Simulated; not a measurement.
```
In Ga N
1.0
     0.00000    5.72152    0.00000
    -3.30332    0.00000    0.00000
     0.00000    0.00000   10.83059
In Ga N
2 6 8
Direct
  0.00118 0.00000 0.98991
  0.50118 0.50000 0.98991
  0.16669 0.50000 0.26007
  0.66669 0.00000 0.26007
  0.16659 0.50000 0.74108
  0.66659 0.00000 0.74108
  0.00002 0.00000 0.50717
  0.50002 0.50000 0.50717
  0.15601 0.50000 0.07650
  0.65601 0.00000 0.07650
  0.16655 0.50000 0.56222
  0.66655 0.00000 0.56222
  0.00079 0.00000 0.32214
  0.50079 0.50000 0.32214
  0.00052 0.00000 0.79301
  0.50052 0.50000 0.79301
```

Space group Cm; a cell that goes back to a database of computed crystals (as listed there, or changed since), not necessarily the ambient phase; not relaxed (largest force 1.6 eV/Å).

Computed with DFT PBE, scalar-relativistic, plane waves, PAW.

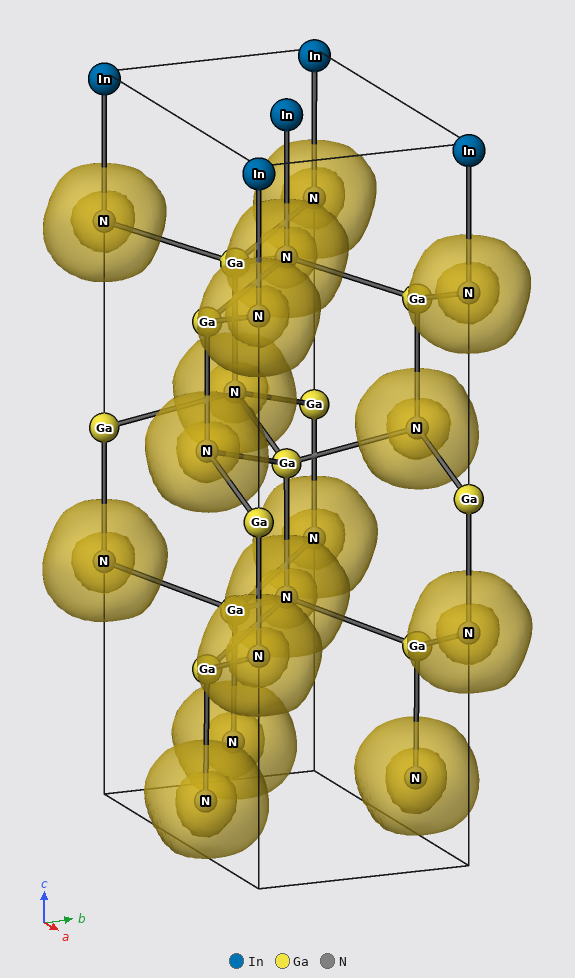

InGa₃N₄. Isosurface of the electron localisation function at 0.7 (yellow), seen slightly off an axis. Only the valence region is drawn (cores and ρ < 0.01 e/Å³ removed). Sticks mark near contacts.

Core electrons are frozen (PAW), and the valence fields are smoothed inside the atomic spheres.

**Identify the bonds, lone pairs and shells in this picture.**

The ELF exceeds this value in eight regions wrapped around N (the valence shell of each), counted in one cell of 16 atoms. Regions shared between cells count once. Along the contacts the grid gives the following. Ga–N (1.94 Å): the ELF peaks at about 0.85 in the valence shell of N, 0.7 Å from its nucleus, and is about 0.50 at the midpoint. In–N (2.10 Å): the ELF peaks at about 0.85 in the valence shell of N, 0.7 Å from its nucleus, and is about 0.25 at the midpoint; no shared electron pair shows on this line.

Run time: the PBE single point behind this (8 atoms in its input) took 71 s of wall time on 2 threads of Arm Neoverse V1, with a peak memory of 0.89 GiB. Command: `dft run input.yaml --threads 2 --pin off --max-ram 4096MiB --backend cpu --events-out ev --progress --plain --runs-dir out`. The host was shared with other jobs. The program was a development build.
